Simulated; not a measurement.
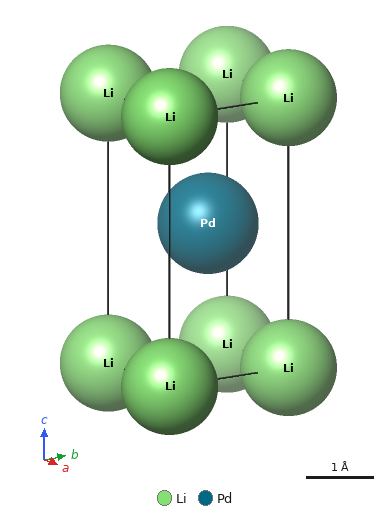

We look at a spheres-only model of the crystal slightly off an axis. The wireframe shows the conventional unit cell. Cell: a = 2.77 Å, b = 2.77 Å, c = 4.12 Å, α = 90.00°, β = 90.00°, γ = 120.00°.

Starting structure: a structure as deposited in the Crystallography Open Database. Earlier steps of the study may have refined or changed the cell and positions. A calculation with the program used it as input.

Q: What is this?

A: This is LiPd. It belongs to space group P-6m2 (No. 187) and has a primitive hexagonal lattice. The cell comprises 1 formula unit: 1 Li, 1 Pd. Li is coordinated by six Li and six Pd in a distorted anticuboctahedral arrangement (about 2.8 Å to Li, 2.6 Å to Pd). Pd bonds to six Li and six Pd in a distorted anticuboctahedral arrangement (about 2.6 Å to Li, 2.8 Å to Pd).

Electronic-structure method: unnamed code, DFT r2SCAN, scalar-relativistic, plane waves, PAW. Parameters: plane waves up to 500 eV, the zone sampled with 18×18×10 points, Gaussian smearing of 0.1 eV, no spin polarisation.

Q: Predict the gap.

A: No gap: in this calculation bands cross the Fermi level.

Q: What are the atomic charges by Bader's partition?

A: Li +0.85 e; Pd -0.85 e.

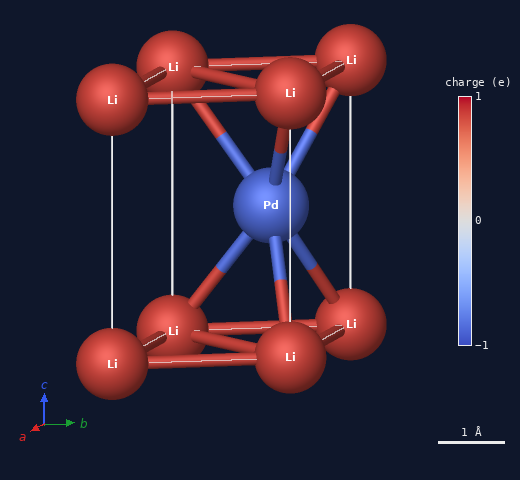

The atoms coloured by those charges. The run's cell of 2 atoms is drawn.

Q: Is the structure in equilibrium?

A: Yes. All forces vanish to within 0.01 eV/Å. The pressure is 0.0 GPa, close to zero.

The r2SCAN single point behind this (2 atoms in its input) took 51 s of wall time on one thread of Intel Xeon Platinum 8488C (Sapphire Rapids). Command: `dft run input.yaml --threads 1 --pin off --max-ram 2560MiB --backend cpu --events-out ev --progress --plain --runs-dir out`. The host was shared with other jobs. The program was a development build.
